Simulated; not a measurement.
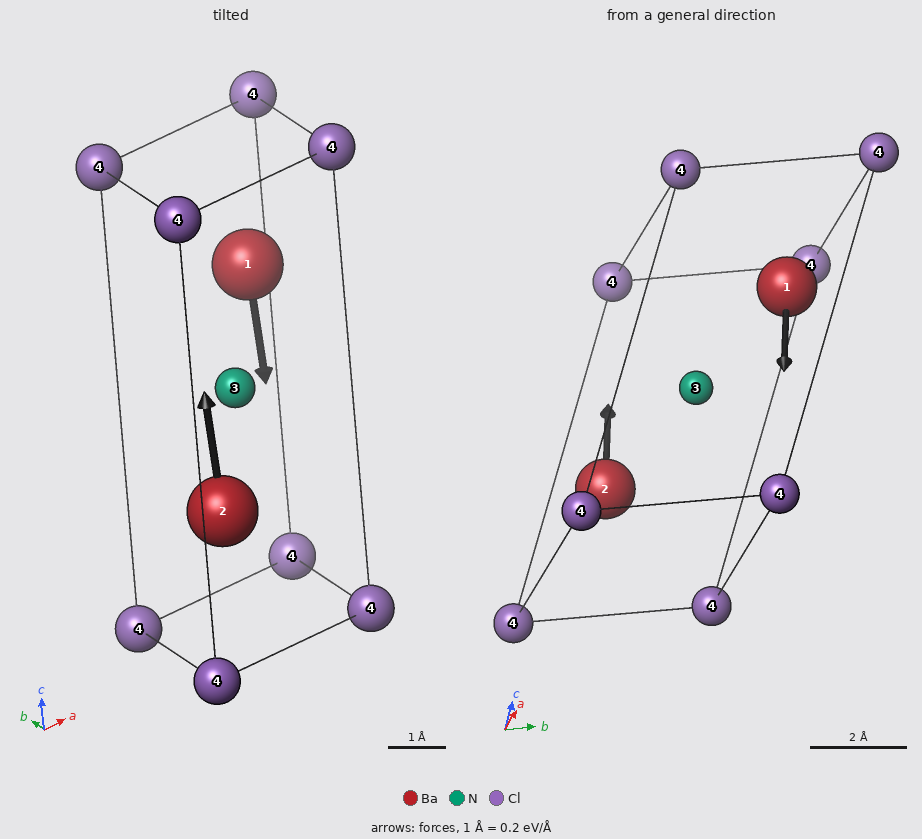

Shown here is a spheres-only view of the crystal, taken slightly off an axis and from a general direction. The edges of the cell (the run's own, in a reduced setting) are marked. The arrows are the computed forces on the atoms.

System: Ba₂NCl. Run with DFT r2SCAN, scalar-relativistic, plane waves, PAW and these settings: a cutoff energy of 500 eV, k-points about 0.19 Å⁻¹ apart, Gaussian smearing of 0.02 eV, no spin polarisation.

Is the structure at a minimum of the energy?

Answer. No. The atoms still feel forces of up to about 0.33 eV/Å, far above a usual threshold of 0.01 to 0.03 eV/Å.

Which atom carries the strongest force?

Answer. Ba1 and Ba2, about 0.33 eV/Å.

The initial geometry was a structure listed in the Materials Project. The cell was then strained or its atoms displaced on purpose. It went into a calculation with the program.

The r2SCAN single point behind this (4 atoms in its input) needed 26 s of wall time on one thread (processor not recorded). The command was `dft run input.yaml --threads 1 --pin off --max-ram 1331MiB --backend cpu --events-out ev --progress --plain --runs-dir out`. The program was a development build.
